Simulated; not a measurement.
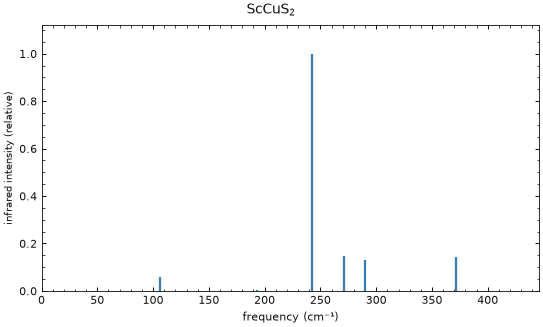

The picture above shows the infrared spectrum of the zone-centre phonons for ScCuS₂, space group P3m1 (No. 156). The spectrum is scaled to its strongest line. These are zero-field (TO) frequencies; inactive modes don't show.

The given structure:
```yaml
crystal:
  lattice:
    - [3.69943, 0.00000, 0.00000]
    - [-1.84971, 3.20380, 0.00000]
    - [0.00000, 0.00000, 5.90836]
  atoms:
    - { symbol: Sc, position: [0.00000, 0.00000, 0.00458] }
    - { symbol: Cu, position: [0.33333, 0.66667, 0.39671] }
    - { symbol: S, position: [0.33333, 0.66667, 0.77664] }
    - { symbol: S, position: [0.66667, 0.33333, 0.26487] }
```

How it was computed, with an electronic-structure code: perturbation theory at the zone centre of a relaxed insulator, optical modes (intensities summed over a level), dielectric tensors and Born charges, a negative frequency is imaginary, spin-unpolarised plane waves. Level: PBEsol.

periodic directions 3; potentials PAW; wave cutoff 420 eV; k mesh 6×6×4.

> Which are the strongest infrared lines?

The strongest infrared line is at 242.7 cm⁻¹, followed by 271.0 (15 % of it), 371.6 (14 % of it) and 290.2 (13 % of it).

Limits of the calculation: response not fully shown to be converged on the k mesh.

The computed values:

```
frequency (cm⁻¹)  degeneracy  infrared ((debye/Å)²/amu)
           106.6           2                       1.96
           192.9           1                      0.068
           242.7           2                       33.6
           271.0           2                       4.92
           290.2           1                       4.35
           371.6           1                       4.82
```

Cost: the PBEsol phonon run behind this took 61 s of wall time on 2 threads (processor not recorded). Command: `dft run input.yaml --threads 2 --pin off --max-ram 2211MiB --backend cpu --events-out ev --progress --plain --runs-dir out`. The program was a development build.
